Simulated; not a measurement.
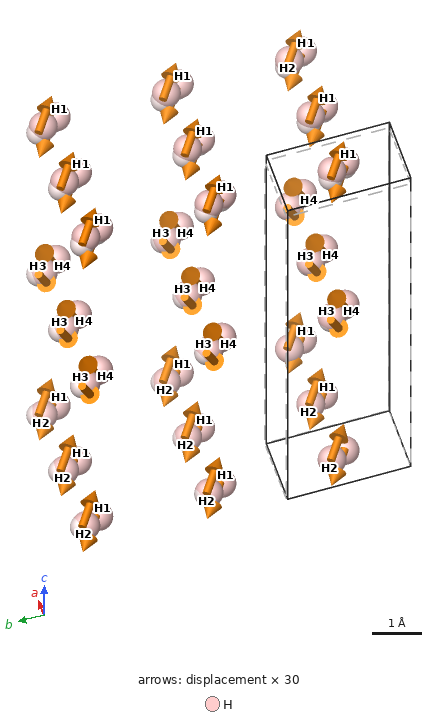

A symmetric starting cell of H, drawn pale, and a changed version of it, drawn solid. The orange arrows show how the atoms are displaced (without the part that the change of the cell carries along), magnified 30 times. Besides, the cell is strained by +2.1 % along c, −0.7 % along [1 −1 0], −1.2 % along [1 1 0] (volume +0.2 %). Style: ball-and-stick. Shown: the cell of the calculation, repeated 3 × 3 × 1 with one cell outlined, from a free direction.

Method: DFT PBEsol, scalar-relativistic, plane waves, PAW. Settings: plane-wave cutoff 420 eV; k-point mesh 8 × 8 × 4; occupations gaussian; smearing width 0.02 eV; no spin polarisation.

**How are the atoms displaced, and what does the calculation give?**

Atoms are displaced by 0.03 Å relative to the cell: H1 0.03 Å along [−3 3 −2]. No relaxation follows. The starting cell wasn't computed here and needn't be at equilibrium, so the pressure needn't be due to the change alone. The pressure is 3.8 GPa (not all of it need come from the change, since the unchanged cell can be under pressure at this level too). The principal stresses (compression positive) are 11.0 GPa along [1 −1 0] and 0.2 GPa across it. The largest forces, 2.8 eV/Å, act on H1, H2, H3 and H4; on H1 it points along [1 −1 0]. The forces mostly point back along the displacements (cosine −0.73). Among the bonded contacts that change: H–H 0.741 → 0.691 Å. The space group stays Cmcm (No. 63).

The PBEsol single point behind this (4 atoms in its input) took 1.3 s (wall time) on one thread (processor not recorded). Launch command: `dft run input.yaml --threads 1 --pin off --max-ram 1331MiB --backend cpu --events-out ev --progress --plain --runs-dir out`. The program was a development build.
